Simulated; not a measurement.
Take the following structure.

```cif
data_structure
_symmetry_space_group_name_H-M 'P 1'
_symmetry_Int_Tables_number 1
_cell_length_a 5.7281
_cell_length_b 5.7281
_cell_length_c 5.7281
_cell_angle_alpha 90.000
_cell_angle_beta 90.000
_cell_angle_gamma 90.000
_cell_volume 187.94
loop_
_atom_site_label
_atom_site_type_symbol
_atom_site_fract_x
_atom_site_fract_y
_atom_site_fract_z
_atom_site_occupancy
Si1 Si 0.50000 0.00000 0.50000 1
Si2 Si 0.25000 0.25000 0.25000 1
Si3 Si 0.50000 0.50000 0.00000 1
Si4 Si 0.25000 0.75000 0.75000 1
Si5 Si 0.00000 0.00000 0.00000 1
Si6 Si 0.75000 0.25000 0.75000 1
Si7 Si 0.00000 0.50000 0.50000 1
Si8 Si 0.75000 0.75000 0.25000 1
```

**Before looking at a picture, describe the arrangement of atoms.**

The element is silicon. It is face-centred cubic, space group Fd-3m (No. 227). Among the common structure types it is diamond. The cell holds eight atoms. Si is linked to four Si in a tetrahedral arrangement at 2.48 Å. The bonds build a three-dimensional framework.

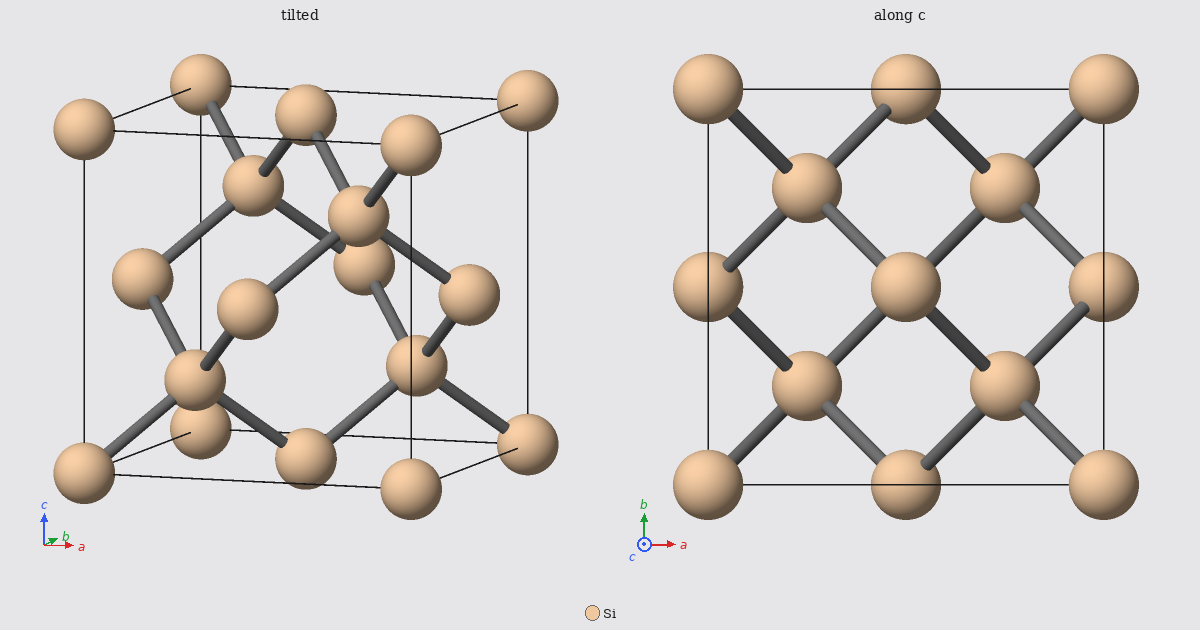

Ball-and-stick drawing of the structure, looking slightly off an axis and along the c axis. One conventional unit cell is outlined, and atoms on its boundary appear in each equivalent place.

The initial geometry was a structure as deposited in the Crystallography Open Database, with elements exchanged, so it need not be a known form of the compound. The cell was then strained or its atoms displaced on purpose. It went into a calculation with the program.

At this level of theory the cell isn't at rest (stretched, at -9 GPa), so its distances can differ from those at equilibrium, the more so the softer the solid.

Run time: the PBE single point behind this (2 atoms in its input) needed 4 s of wall time on one thread (processor not recorded). Command: `dft run input.yaml --threads 1 --pin off --max-ram 1331MiB --backend cpu --events-out ev --progress --plain --runs-dir out`. The program was a development build.
